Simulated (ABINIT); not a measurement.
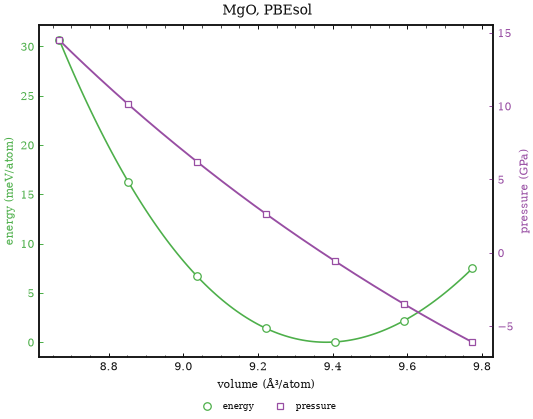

The figure shows the energy and pressure against volume for MgO, space group Fm-3m (No. 225).

Cell as given: a = 2.966 Å, b = 2.966 Å, c = 2.966 Å, α = 60.00°, β = 60.00°, γ = 60.00°; 2 atoms.

Computed with ABINIT 10.8.3: plane-wave DFT, no spin polarisation; energies at scaled volumes of the given cell, shape and fractions fixed, counted from the fit's minimum, third-order Birch-Murnaghan fit. Level: PBEsol.

k mesh 11×11×11; occupations Fermi–Dirac; smearing width 0.05 eV; potentials JTH PAW PBE v2.0; wave cutoff 625.9 eV; program settings ecut fine grid 1224.51 eV.

Give the values behind the plot as a table.

| volume (Å³/atom) | energy (meV/atom) | pressure (GPa) |
| --- | --- | --- |
| 8.6681 | 30.61 | 14.48 |
| 8.8525 | 16.26 | 10.12 |
| 9.0370 | 6.69 | 6.20 |
| 9.2214 | 1.40 | 2.65 |
| 9.4058 | 0.03 | −0.56 |
| 9.5902 | 2.17 | −3.48 |
| 9.7747 | 7.50 | −6.10 |

Limits of the calculation: pressures at fixed basis lie under the slope of the energies.

Run time: the PBEsol equation of state behind this (2 atoms in its input) needed 1.8 min of wall time on one thread of Arm Neoverse V1. The command was `abinit run.abi > log 2>&1`. The host was shared with other jobs, which can slow a run.
